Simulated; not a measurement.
System: GaSb, space group Immm, 2 atoms in the primitive cell. The cell is scaled at fixed shape and fractional positions; at the middle volume, a = 4.24 Å, b = 4.24 Å, c = 4.24 Å, α = 136.91°, β = 101.69°, γ = 93.85°. Computed with an electronic-structure code: LDA, all-electron LAPW, no spin polarisation, no spin-orbit coupling, 10×10×10 k mesh, Fermi-Dirac smearing of 0.05 eV.

It is a metal. At 24.08 Å³/atom some levels near the Fermi level are R single above at +1.15 eV, S single below at −0.20 eV and T single below at −1.69 eV (named by k point, degeneracy and side).

### How does each level move against the Fermi level from 22.64 Å³/atom to 25.53 Å³/atom?

R single above goes from +1.02 to +1.26 eV, S single below goes from −0.23 to −0.16 eV and T single below goes from −1.85 to −1.54 eV.

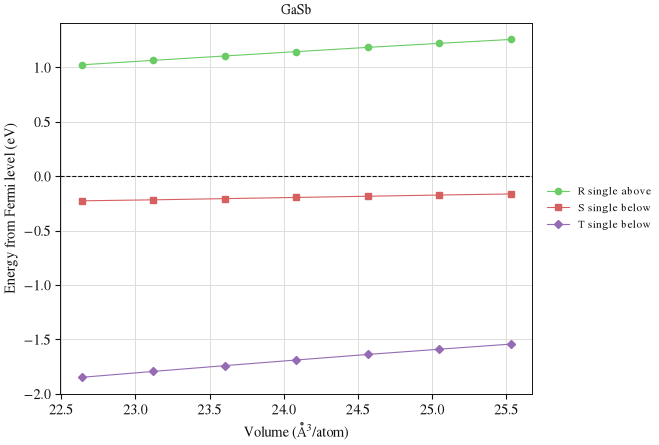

Levels at named k points against volume, from the Fermi level of each run. Each is named by its point, its degeneracy (spin aside) and its side of the Fermi level at the middle volume, where it is the nearest level on that side.

| volume | R single above (eV) | S single below (eV) | T single below (eV) |
| --- | --- | --- | --- |
| 22.64 Å³/atom | 1.02 | −0.23 | −1.85 |
| 23.12 Å³/atom | 1.06 | −0.22 | −1.79 |
| 23.60 Å³/atom | 1.10 | −0.21 | −1.74 |
| 24.08 Å³/atom | 1.15 | −0.20 | −1.69 |
| 24.57 Å³/atom | 1.18 | −0.18 | −1.64 |
| 25.05 Å³/atom | 1.22 | −0.17 | −1.59 |
| 25.53 Å³/atom | 1.26 | −0.16 | −1.54 |

Spin-orbit coupling is left out, which matters for Sb. The usual form of GaSb is zincblende. The Fermi level is that of this mesh and smearing. The pressure runs from −1 to −7 GPa along the series.

Timing: 7 timed runs behind this (LDA single point; inputs of 2 atoms) needed 20 to 26 s of wall time each (median 20 s), on one thread of Intel Xeon Platinum 8559C (Emerald Rapids). Launch command: `dft run input.yaml --threads 1 --pin off --max-ram 3072MiB --backend cpu --events-out ev --progress --plain --runs-dir out`. The hosts were shared with other jobs. The program was a development build.
